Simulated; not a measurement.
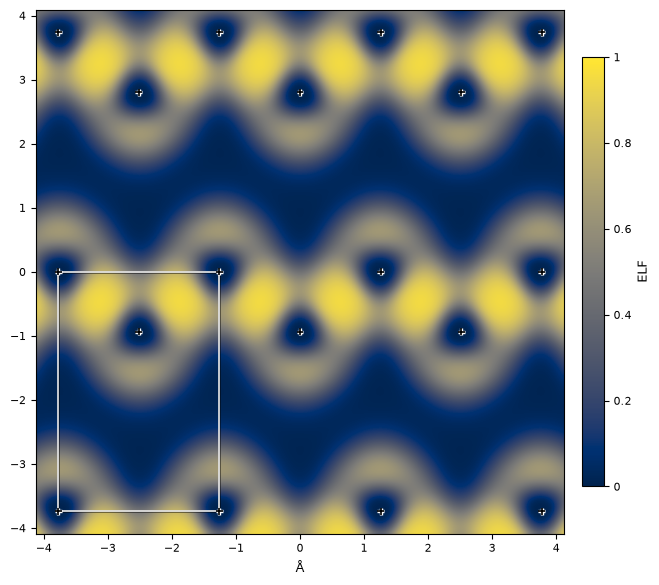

The ELF on a plane through atoms (crosses mark nuclei in the plane).

The calculation used an electronic-structure code, DFT r2SCAN, scalar-relativistic, plane waves, PAW.

Candidates:
A. Ga2AsP, a = 3.93 Å, b = 3.93 Å, c = 19.25 Å, α = 90.00°, β = 90.00°, γ = 120.00°. Space group R3m; a cell that goes back to a database of computed crystals (as listed there, or changed since), not necessarily the ambient phase.
B. C, a = 2.52 Å, b = 2.52 Å, c = 3.74 Å, α = 90.00°, β = 90.00°, γ = 90.00°. Space group I4₁/amd; changed on purpose from its base cell (strain +0.000 along x and y, +0.050 along z, atoms carried along); computed pressure about −20 GPa in this cell.
C. TiCo2, a = 6.69 Å, b = 6.69 Å, c = 6.69 Å, α = 90.00°, β = 90.00°, γ = 90.00°. Space group Fd-3m; spin-polarised.

Which system is this?

Answer. Candidate B: C on the (010) plane of the conventional cell, which holds C. C–C (1.57 Å): the ELF peaks at about 0.95 between the atoms, as expected for a covalent bond.

Cost: 3 timed runs behind this (inputs of 2 to 6 atoms) took 1.8 s to 4.2 min of wall time each, on 1 to 2 threads of Intel Xeon at 2.5 GHz (Skylake/Cascade Lake) or virtual AMD Turin (Zen 5). The hosts were shared with other jobs. The program was a development build.
